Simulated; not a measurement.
Geometry relaxation of Sn8O (part 1 of 2)

System: Sn8O (slab, 9 atoms in the cell).
Method: DFT PBEsol, scalar-relativistic, plane waves, PAW, no spin polarisation.

The structure derives from an entry of the Crystallography Open Database. The input holds or restrains some coordinates. It belongs to a series of runs on one base structure; here: O over the place (0/6, 3/6) of the surface cell, its height relaxed. Figures and captions count atoms from 1; the log counts them from 0 in places.

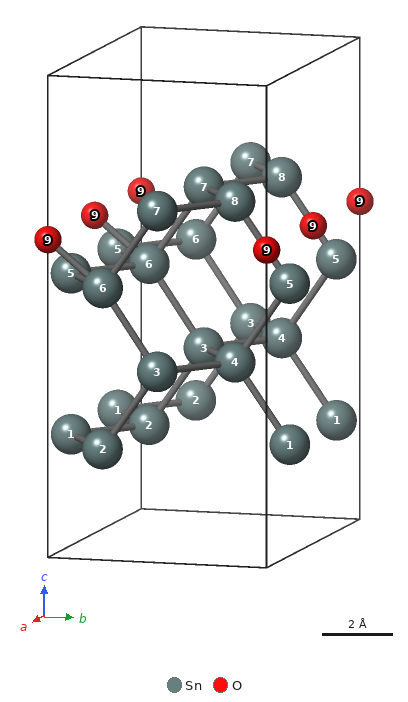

Fig. 1: The starting structure (ball-and-stick view of the 2 × 1 repeat of the cell, with the vacuum cut short, seen slightly off an axis; atoms are numbered from 1 in the order of the input). An atom can appear more than once, as a periodic image.

## Results in brief

```tsv
quantity	value
outcome	converged under the restraints of the input
electrons treated	118
free energy	−48153.3606 eV
work function, top face	4.32 eV
work function, bottom face	4.41 eV
Fermi energy	−0.165 eV
gap on the k-point mesh	none (metallic)
final volume	784.86 Å³
work function (upper face)	4.32 eV
largest force (length of the vector) at the end, held atoms and coordinates included	2.110 eV/Å
hardware	2 threads of Intel Xeon @ 2.50GHz (Skylake/Cascade Lake), 192 GiB of memory available, shared host
wall time	3.9 min (CPU time 7.5 min)
peak memory	1.3 GiB
```

## Remarks

Warnings of the run: the exchange-correlation potential is rough where the density is thin.

## Input file
```yaml
crystal:
  lattice:
    - [4.6255804186, 0.0, 0.0]
    - [0.0, 6.5415585618, 0.0]
    - [0.0, 0.0, 25.9383706279]
  atoms:
    - { symbol: Sn, position: [0.5, 0.0, 0.3276998437] }
    - { symbol: Sn, position: [0.0, 0.25, 0.3276998437] }
    - { symbol: Sn, position: [0.0, 0.5, 0.416864666] }
    - { symbol: Sn, position: [0.5, 0.75, 0.416864666] }
    - { symbol: Sn, position: [0.5, -0.0008212281, 0.507759393] }
    - { symbol: Sn, position: [0.0, 0.2508212281, 0.507759393] }
    - { symbol: Sn, position: [0.0, 0.5006201598, 0.5966396219] }
    - { symbol: Sn, position: [0.5, 0.7493798402, 0.5966396219] }
    - { symbol: O, position: [0.0, 1.0006201598, 0.5588577576] }
basis:
  ecutwfc: 420
kpoints:
  mp_grid: { grid: [6, 5, 1] }
hamiltonian:
  xc: pbesol
scf:
  occupations: { method: gaussian, width: 0.1 }
output:
  forces: true
  eigenvalues: true
  write_density: true
  write_potential: true
  elf: true
  volumetric_format: npy
relax:
  adjacent_minimum: "off"
  f_tol: 0.02
  max_steps: 25
  constraints: [{ sites: [0, 1, 2, 3, 4, 5, 6, 7] }, { site: 8, fix: xy }]
efield:
  axis: 3
  dipole_correction: true
  ramp_width: 0.04
```

Run as:
```bash
dft run input.yaml --threads 2 --pin off --max-ram 5120MiB --backend cpu --events-out ev --progress --plain --runs-dir out
```

## Output
```
Engine: dft, x86_64-unknown-linux-gnu
Pseudopotentials: kind: paw
Pseudopotential: Sn, paw, valence charge 14, recommended cutoff 420 eV (normal), Sn.paw
Pseudopotential: O, paw, valence charge 6, recommended cutoff 420 eV (normal), O.paw
Functional definition: PBEsol
  exchange = pbesol_x
  correlation = pbesol_c
Crystal: 9 atoms, lattice volume = 784.856 Å³
Basis set: ecut = 420 eV, 15333 PW (Γ), exchange–correlation on 64×90×360 points (8 copies of the dense FFT grid, shifted against one another)
Bands: 71, of which v1, the nominal top of the filled ones, is band 59 counted from 1 (58 counted from 0)
Symmetry: 2 space group operations
Space group: Pm (ITA 6), of the structure as read, at distance tolerance 9.2e-5 Å
k-points: 12 of 30 (time reversal used)
Non-local potential: Sn, projectors of the file, l = 0: 2, l = 1: 2, l = 2: 2, l = 3: 2
Non-local potential: O, projectors of the file, l = 0: 2, l = 1: 2, l = 2: 1
PAW form: soft (Blöchl's): semilocal exchange-correlation on the pseudo side does not see the compensation charge
PAW frozen core: Sn, regenerated for the run's functional, and the local potential with it (the file was generated under x = pbe(κ = 0.804, μ = 0.2195149727645171), c = pbe(β = 0.06672455060314922))
PAW frozen core: O, regenerated for the run's functional, and the local potential with it (the file was generated under x = pbe(κ = 0.804, μ = 0.2195149727645171), c = pbe(β = 0.06672455060314922))
PAW one-centre angular grid: Sn, 590 points (default); XC on 64 Gauss nodes
PAW one-centre angular grid: O, 110 points (default); XC on 64 Gauss nodes
Initial density: superposition of atomic densities (neutral atoms: chi_scale 0, normalization atom), corrected by the library's trained network
Initial wavefunctions: pseudopotential atomic-orbital guess
Functional: x = pbesol(κ = 0.804, μ = 0.12345679012345678), c = pbesol(β = 0.046)
SCF iter   1: F=—  HF=-48153.300971 eV  |F-HF|=—  |Δ(HF+E_count)|=         —  Δρ=5.31e-3  dr2=6.64e-1  ethr=1.77e-3  p=0.021 e·Å  D=4.84e-3 V/Å  ΔV_dip=-0.13 eV  dr2_dipole=1.27e-1  V_vac-E_F(+/−)=4.33/4.45 eV  ⟨swp⟩=9.6  Hψ=3705  notcnv=0  defer=3
efield: sawtooth ramp at fractional position 0.9422 (placed from the atoms, in the widest stretch of the axis that holds none; the zero of the levels goes with the place), width 0.0400; the density the first Hamiltonian is built on has a dipole p = 0.021 e·Å; the dipole correction subtracts the counter field D = 4.84e-3 V/Å, which shifts the + side's vacuum level by -0.13 eV against the − side's; the planar-averaged density in the ramp window peaks in size at 1.2e-6 e/Å³
preconditioner: auto → LDOS  [metal: Δε(μ)=0.050 eV  Ē_g=18.356 eV  σ=0.100 eV  W_gap=0.27  n_scr=118 (ndim 8)  ℏωp=14.4 eV  f_vac=0.602  D(μ)=7.69/eV (n_scr^D=24)  β→1.0]
SCF iter   2: F=—  HF=-48153.267435 eV  |F-HF|=—  |Δ(HF+E_count)|=   3.35e-2  Δρ=1.47e-3  dr2=2.63e-2  ethr=5.63e-4  p=0.023 e·Å  D=5.40e-3 V/Å  ΔV_dip=-0.14 eV  dr2_dipole=2.64e-3  V_vac-E_F(+/−)=4.31/4.45 eV  ⟨swp⟩=2.1  Hψ=1078  notcnv=0  defer=38
SCF iter   3: F=—  HF=-48153.264527 eV  |F-HF|=—  |Δ(HF+E_count)|=   2.91e-3  Δρ=7.17e-4  dr2=6.89e-3  ethr=2.23e-5  p=0.021 e·Å  D=4.74e-3 V/Å  ΔV_dip=-0.12 eV  dr2_dipole=2.19e-4  V_vac-E_F(+/−)=4.30/4.42 eV  ⟨swp⟩=2.0  Hψ=1547  notcnv=0  defer=38
SCF iter   4: F=—  HF=-48153.263164 eV  |F-HF|=—  |Δ(HF+E_count)|=   1.36e-3  Δρ=1.88e-4  dr2=6.05e-4  ethr=5.84e-6  p=0.020 e·Å  D=4.52e-3 V/Å  ΔV_dip=-0.12 eV  dr2_dipole=1.15e-5  V_vac-E_F(+/−)=4.30/4.42 eV  ⟨swp⟩=2.0  Hψ=1521  notcnv=0  defer=38
SCF iter   5: F=—  HF=-48153.263162 eV  |F-HF|=—  |Δ(HF+E_count)|=   2.64e-6  Δρ=6.87e-5  dr2=6.64e-5  ethr=5.13e-7  p=0.019 e·Å  D=4.41e-3 V/Å  ΔV_dip=-0.11 eV  dr2_dipole=1.54e-6  V_vac-E_F(+/−)=4.30/4.41 eV  ⟨swp⟩=2.1  Hψ=1530  notcnv=0  defer=38
SCF iter   6: F=-48153.263157 eV  HF=-48153.263158 eV  |F-HF|=1.33e-6  |Δ(HF+E_count)|=   3.34e-6  Δρ=1.66e-5  dr2=5.85e-6  ethr=8.47e-9  p=0.019 e·Å  D=4.33e-3 V/Å  ΔV_dip=-0.11 eV  dr2_dipole=7.92e-7  V_vac-E_F(+/−)=4.30/4.41 eV  ⟨swp⟩=25.6  Hψ=9990  notcnv=0
SCF 1 converged in 6 iterations: F = -48153.263157 eV  dr2 = 5.85e-6
  greatest PAW one-centre occupation: 0.992 electrons in one spin orbital (limit 2), on the Sn atom at site 4 (counted from 0), in its partial waves of l = 2
relax step   1: F+E_penalty+E_count = -48153.26315691 eV  Δ(F+E_penalty+E_count) = +0.000e0 eV  max|allowed force component| = 6.103e-1 eV/Å  Δτ_max = 0.0000 Å  (6 SCF iters, dr2 threshold 1.00e-5 eV, accepted)
Initial density: handed on by an earlier stage of this run
Initial wavefunctions: those handed on with the density
iter 1 solved again at ethr=2.96e-5 eV; its pass at ethr=3.10e-3 eV (dr2=3.50e-2 eV) is discarded
SCF iter   1: F=—  HF=-48153.321136 eV  |F-HF|=—  |Δ(HF+E_count)|=         —  Δρ=2.20e-3  dr2=3.83e-2  ethr=2.96e-5  p=0.019 e·Å  D=4.33e-3 V/Å  ΔV_dip=-0.11 eV  dr2_dipole=4.68e-3  V_vac-E_F(+/−)=4.30/4.42 eV  ⟨swp⟩=1.9  Hψ=2340  notcnv=0  defer=39
efield: sawtooth ramp at fractional position 0.9422 (handed on by an earlier solve), width 0.0400; the density the first Hamiltonian is built on has a dipole p = 0.019 e·Å; the dipole correction subtracts the counter field D = 4.33e-3 V/Å, which shifts the + side's vacuum level by -0.11 eV against the − side's; the planar-averaged density in the ramp window peaks in size at 3.5e-7 e/Å³
preconditioner: auto → LDOS  [metal: Δε(μ)=0.024 eV  Ē_g=18.430 eV  σ=0.100 eV  W_gap=0.14  n_scr=118 (ndim 8)  ℏωp=14.4 eV  f_vac=0.602  D(μ)=8.66/eV (n_scr^D=34)  β→1.0]
SCF iter   2: F=—  HF=-48153.313947 eV  |F-HF|=—  |Δ(HF+E_count)|=   7.19e-3  Δρ=5.77e-4  dr2=3.72e-3  ethr=2.96e-5  p=0.018 e·Å  D=4.07e-3 V/Å  ΔV_dip=-0.11 eV  dr2_dipole=4.87e-4  V_vac-E_F(+/−)=4.30/4.41 eV  ⟨swp⟩=2.0  Hψ=1041  notcnv=0  defer=39
SCF iter   3: F=—  HF=-48153.314302 eV  |F-HF|=—  |Δ(HF+E_count)|=   3.55e-4  Δρ=3.14e-4  dr2=1.15e-3  ethr=3.15e-6  p=0.017 e·Å  D=3.97e-3 V/Å  ΔV_dip=-0.10 eV  dr2_dipole=5.71e-5  V_vac-E_F(+/−)=4.31/4.41 eV  ⟨swp⟩=2.0  Hψ=1523  notcnv=0  defer=39
SCF iter   4: F=—  HF=-48153.314051 eV  |F-HF|=—  |Δ(HF+E_count)|=   2.50e-4  Δρ=8.84e-5  dr2=1.23e-4  ethr=9.77e-7  p=0.018 e·Å  D=4.05e-3 V/Å  ΔV_dip=-0.11 eV  dr2_dipole=8.29e-6  V_vac-E_F(+/−)=4.30/4.41 eV  ⟨swp⟩=2.0  Hψ=1524  notcnv=0  defer=39
SCF iter   5: F=—  HF=-48153.314038 eV  |F-HF|=—  |Δ(HF+E_count)|=   1.32e-5  Δρ=3.14e-5  dr2=2.77e-5  ethr=1.04e-7  p=0.018 e·Å  D=4.08e-3 V/Å  ΔV_dip=-0.11 eV  dr2_dipole=7.04e-7  V_vac-E_F(+/−)=4.30/4.41 eV  ⟨swp⟩=2.0  Hψ=1523  notcnv=0  defer=39
SCF iter   6: F=-48153.314034 eV  HF=-48153.314037 eV  |F-HF|=2.55e-6  |Δ(HF+E_count)|=   1.24e-6  Δρ=1.51e-5  dr2=4.82e-6  ethr=1.97e-8  p=0.018 e·Å  D=4.13e-3 V/Å  ΔV_dip=-0.11 eV  dr2_dipole=1.38e-7  V_vac-E_F(+/−)=4.30/4.41 eV  ⟨swp⟩=22.9  Hψ=8108  notcnv=0
SCF 2 converged in 6 iterations: F = -48153.314034 eV  dr2 = 4.82e-6
  Residual-converged pass: ⟨swp⟩=1.0  Hψ=900  notcnv=0  max |occ|·‖R‖ = 7.0e-9 eV (tolerance 1.0e-8 eV)  dr2=4.82e-6  dr2_onsite=6.02e-8  max |Δocc| = 9.2e-11
relax step   2: F+E_penalty+E_count = -48153.31403442 eV  Δ(F+E_penalty+E_count) = -5.088e-2 eV  max|allowed force component| = 4.826e-1 eV/Å  Δτ_max = 0.0919 Å  (6 SCF iters, dr2 threshold 2.33e-5 eV, accepted)
SCF iter   1: F=—  HF=-48153.397150 eV  |F-HF|=—  |Δ(HF+E_count)|=         —  Δρ=4.89e-3  dr2=2.34e-1  ethr=1.46e-3  p=0.018 e·Å  D=4.13e-3 V/Å  ΔV_dip=-0.11 eV  dr2_dipole=3.68e-2  V_vac-E_F(+/−)=4.33/4.43 eV  ⟨swp⟩=3.7  Hψ=2403  notcnv=0  defer=28
efield: sawtooth ramp at fractional position 0.9422 (handed on by an earlier solve), width 0.0400; the density the first Hamiltonian is built on has a dipole p = 0.018 e·Å; the dipole correction subtracts the counter field D = 4.13e-3 V/Å, which shifts the + side's vacuum level by -0.11 eV against the − side's; the planar-averaged density in the ramp window peaks in size at 3.3e-7 e/Å³
preconditioner: auto → LDOS  [metal: Δε(μ)=0.011 eV  Ē_g=18.474 eV  σ=0.100 eV  W_gap=0.06  n_scr=118 (ndim 8)  ℏωp=14.4 eV  f_vac=0.602  D(μ)=9.15/eV (n_scr^D=38)  β→1.0]
SCF iter   2: F=—  HF=-48153.359956 eV  |F-HF|=—  |Δ(HF+E_count)|=   3.72e-2  Δρ=1.25e-3  dr2=2.23e-2  ethr=1.98e-4  p=0.013 e·Å  D=3.11e-3 V/Å  ΔV_dip=-0.08 eV  dr2_dipole=3.67e-3  V_vac-E_F(+/−)=4.33/4.41 eV  ⟨swp⟩=2.0  Hψ=1282  notcnv=0  defer=37
SCF iter   3: F=—  HF=-48153.361086 eV  |F-HF|=—  |Δ(HF+E_count)|=   1.13e-3  Δρ=7.12e-4  dr2=4.61e-3  ethr=1.89e-5  p=0.013 e·Å  D=2.89e-3 V/Å  ΔV_dip=-0.07 eV  dr2_dipole=1.35e-4  V_vac-E_F(+/−)=4.33/4.41 eV  ⟨swp⟩=2.0  Hψ=1521  notcnv=0  defer=37
SCF iter   4: F=—  HF=-48153.359798 eV  |F-HF|=—  |Δ(HF+E_count)|=   1.29e-3  Δρ=2.11e-4  dr2=5.63e-4  ethr=3.90e-6  p=0.013 e·Å  D=3.04e-3 V/Å  ΔV_dip=-0.08 eV  dr2_dipole=1.93e-5  V_vac-E_F(+/−)=4.33/4.41 eV  ⟨swp⟩=2.0  Hψ=1523  notcnv=0  defer=37
SCF iter   5: F=—  HF=-48153.359716 eV  |F-HF|=—  |Δ(HF+E_count)|=   8.24e-5  Δρ=6.31e-5  dr2=1.12e-4  ethr=4.77e-7  p=0.014 e·Å  D=3.12e-3 V/Å  ΔV_dip=-0.08 eV  dr2_dipole=2.64e-6  V_vac-E_F(+/−)=4.33/4.41 eV  ⟨swp⟩=2.0  Hψ=1516  notcnv=0  defer=37
SCF iter   6: F=—  HF=-48153.359714 eV  |F-HF|=—  |Δ(HF+E_count)|=   1.77e-6  Δρ=3.29e-5  dr2=2.68e-5  ethr=9.50e-8  p=0.014 e·Å  D=3.22e-3 V/Å  ΔV_dip=-0.08 eV  dr2_dipole=7.61e-7  V_vac-E_F(+/−)=4.32/4.41 eV  ⟨swp⟩=2.0  Hψ=932  notcnv=0  defer=37
SCF iter   7: F=-48153.359709 eV  HF=-48153.359713 eV  |F-HF|=4.25e-6  |Δ(HF+E_count)|=   4.79e-7  Δρ=1.81e-5  dr2=6.53e-6  ethr=1.23e-8  p=0.014 e·Å  D=3.28e-3 V/Å  ΔV_dip=-0.09 eV  dr2_dipole=2.94e-8  V_vac-E_F(+/−)=4.32/4.41 eV  ⟨swp⟩=23.0  Hψ=8823  notcnv=0
SCF 3 converged in 7 iterations: F = -48153.359709 eV  dr2 = 6.53e-6
  Residual-converged pass: ⟨swp⟩=1.1  Hψ=903  notcnv=0  max |occ|·‖R‖ = 6.9e-9 eV (tolerance 1.0e-8 eV)  dr2=6.53e-6  dr2_onsite=1.60e-7  max |Δocc| = 1.3e-10
relax step   3: F+E_penalty+E_count = -48153.35970907 eV  Δ(F+E_penalty+E_count) = -4.567e-2 eV  max|allowed force component| = 8.267e-2 eV/Å  Δτ_max = 0.1950 Å  (7 SCF iters, dr2 threshold 1.46e-5 eV, accepted)
SCF iter   1: F=—  HF=-48153.361144 eV  |F-HF|=—  |Δ(HF+E_count)|=         —  Δρ=5.82e-4  dr2=2.94e-3  ethr=2.55e-5  p=0.014 e·Å  D=3.28e-3 V/Å  ΔV_dip=-0.09 eV  dr2_dipole=4.59e-4  V_vac-E_F(+/−)=4.32/4.41 eV  ⟨swp⟩=2.0  Hψ=1870  notcnv=0  defer=11
efield: sawtooth ramp at fractional position 0.9422 (handed on by an earlier solve), width 0.0400; the density the first Hamiltonian is built on has a dipole p = 0.014 e·Å; the dipole correction subtracts the counter field D = 3.28e-3 V/Å, which shifts the + side's vacuum level by -0.09 eV against the − side's; the planar-averaged density in the ramp window peaks in size at 4.2e-7 e/Å³
preconditioner: auto → LDOS  [metal: Δε(μ)=0.013 eV  Ē_g=18.460 eV  σ=0.100 eV  W_gap=0.07  n_scr=118 (ndim 8)  ℏωp=14.4 eV  f_vac=0.602  D(μ)=9.34/eV (n_scr^D=40)  β→1.0]
SCF iter   2: F=—  HF=-48153.360606 eV  |F-HF|=—  |Δ(HF+E_count)|=   5.38e-4  Δρ=1.58e-4  dr2=2.83e-4  ethr=2.49e-6  p=0.015 e·Å  D=3.43e-3 V/Å  ΔV_dip=-0.09 eV  dr2_dipole=3.58e-5  V_vac-E_F(+/−)=4.32/4.41 eV  ⟨swp⟩=2.0  Hψ=1203  notcnv=0  defer=12
SCF iter   3: F=—  HF=-48153.360604 eV  |F-HF|=—  |Δ(HF+E_count)|=   2.47e-6  Δρ=8.60e-5  dr2=5.97e-5  ethr=2.40e-7  p=0.015 e·Å  D=3.45e-3 V/Å  ΔV_dip=-0.09 eV  dr2_dipole=1.96e-6  V_vac-E_F(+/−)=4.32/4.41 eV  ⟨swp⟩=2.2  Hψ=1526  notcnv=0  defer=12
SCF iter   4: F=—  HF=-48153.360587 eV  |F-HF|=—  |Δ(HF+E_count)|=   1.68e-5  Δρ=2.28e-5  dr2=7.02e-6  ethr=5.06e-8  p=0.015 e·Å  D=3.45e-3 V/Å  ΔV_dip=-0.09 eV  dr2_dipole=2.78e-7  V_vac-E_F(+/−)=4.32/4.41 eV  ⟨swp⟩=2.1  Hψ=1526  notcnv=0  defer=12
SCF iter   5: F=—  HF=-48153.360587 eV  |F-HF|=—  |Δ(HF+E_count)|=   1.61e-8  Δρ=6.14e-6  dr2=1.04e-6  ethr=5.95e-9  p=0.015 e·Å  D=3.44e-3 V/Å  ΔV_dip=-0.09 eV  dr2_dipole=2.16e-8  V_vac-E_F(+/−)=4.32/4.41 eV  ⟨swp⟩=2.0  Hψ=1522  notcnv=0  defer=12
SCF iter   6: F=-48153.360587 eV  HF=-48153.360587 eV  |F-HF|=2.65e-8  |Δ(HF+E_count)|=   1.53e-7  Δρ=2.59e-6  dr2=1.58e-7  ethr=3.62e-10  p=0.015 e·Å  D=3.43e-3 V/Å  ΔV_dip=-0.09 eV  dr2_dipole=2.53e-9  V_vac-E_F(+/−)=4.32/4.41 eV  ⟨swp⟩=19.0  Hψ=7320  notcnv=0
SCF 4 converged in 6 iterations: F = -48153.360587 eV  dr2 = 1.58e-7
relax step   4: F+E_penalty+E_count = -48153.36058718 eV  Δ(F+E_penalty+E_count) = -8.781e-4 eV  max|allowed force component| = 2.610e-3 eV/Å  Δτ_max = 0.0221 Å  (6 SCF iters, dr2 threshold 4.27e-7 eV, accepted)
iter 1 solved again at ethr=1.35e-10 eV; its pass at ethr=3.10e-3 eV (dr2=1.60e-7 eV) is discarded
SCF iter   1: F=—  HF=-48153.360618 eV  |F-HF|=—  |Δ(HF+E_count)|=         —  Δρ=2.68e-6  dr2=1.60e-7  ethr=1.35e-10  p=0.015 e·Å  D=3.43e-3 V/Å  ΔV_dip=-0.09 eV  dr2_dipole=1.48e-9  V_vac-E_F(+/−)=4.32/4.41 eV  ⟨swp⟩=1.0  Hψ=2064  notcnv=0
efield: sawtooth ramp at fractional position 0.9422 (handed on by an earlier solve), width 0.0400; the density the first Hamiltonian is built on has a dipole p = 0.015 e·Å; the dipole correction subtracts the counter field D = 3.43e-3 V/Å, which shifts the + side's vacuum level by -0.09 eV against the − side's; the planar-averaged density in the ramp window peaks in size at 4.2e-7 e/Å³
preconditioner: auto → LDOS  [metal: Δε(μ)=0.003 eV  Ē_g=18.453 eV  σ=0.100 eV  W_gap=0.02  n_scr=118 (ndim 8)  ℏωp=14.4 eV  f_vac=0.602  D(μ)=9.35/eV (n_scr^D=40)  β→1.0]
SCF iter   2: F=-48153.360587 eV  HF=-48153.360587 eV  |F-HF|=3.36e-8  |Δ(HF+E_count)|=   3.06e-5  Δρ=1.76e-6  dr2=7.39e-8  ethr=8.47e-11  p=0.015 e·Å  D=3.43e-3 V/Å  ΔV_dip=-0.09 eV  dr2_dipole=4.72e-10  V_vac-E_F(+/−)=4.32/4.41 eV  ⟨swp⟩=9.4  Hψ=6057  notcnv=0
SCF 5 converged in 2 iterations: F = -48153.360587 eV  dr2 = 7.39e-8
relax step   5: F+E_penalty+E_count = -48153.36058724 eV  Δ(F+E_penalty+E_count) = -5.138e-8 eV  max|allowed force component| = 2.615e-3 eV/Å  Δτ_max = 0.0000 Å  (2 SCF iters, accepted)
```

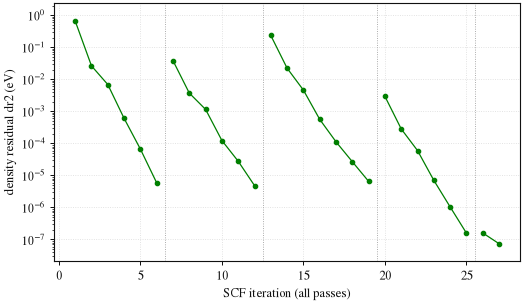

Fig. 2: Convergence of the self-consistent field: density residual dr2 against the SCF iteration. The dotted lines part the SCF passes of the relaxation: geometry steps, rejected trials and re-solves on a re-selected basis. The 5 passes take 2 to 7 iterations each, 27 in all.

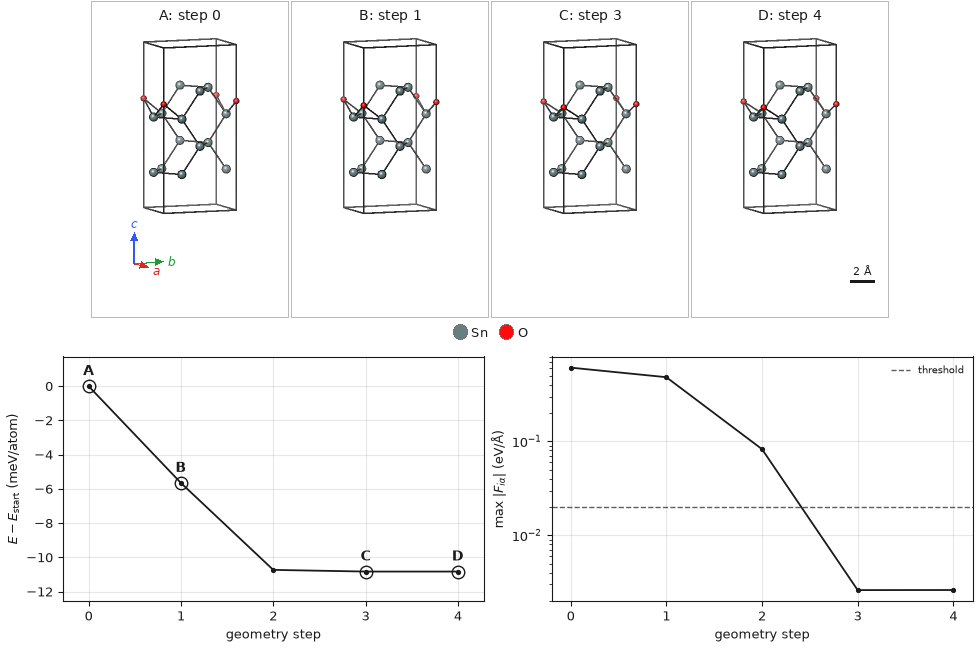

Fig. 3: Frames of the restrained relaxation (ball-and-stick view of the cell of the calculation, with the vacuum cut short, seen slightly off an axis) above the curves, on which the letters mark them (the first geometry is step 0 here and step 1 in the log).
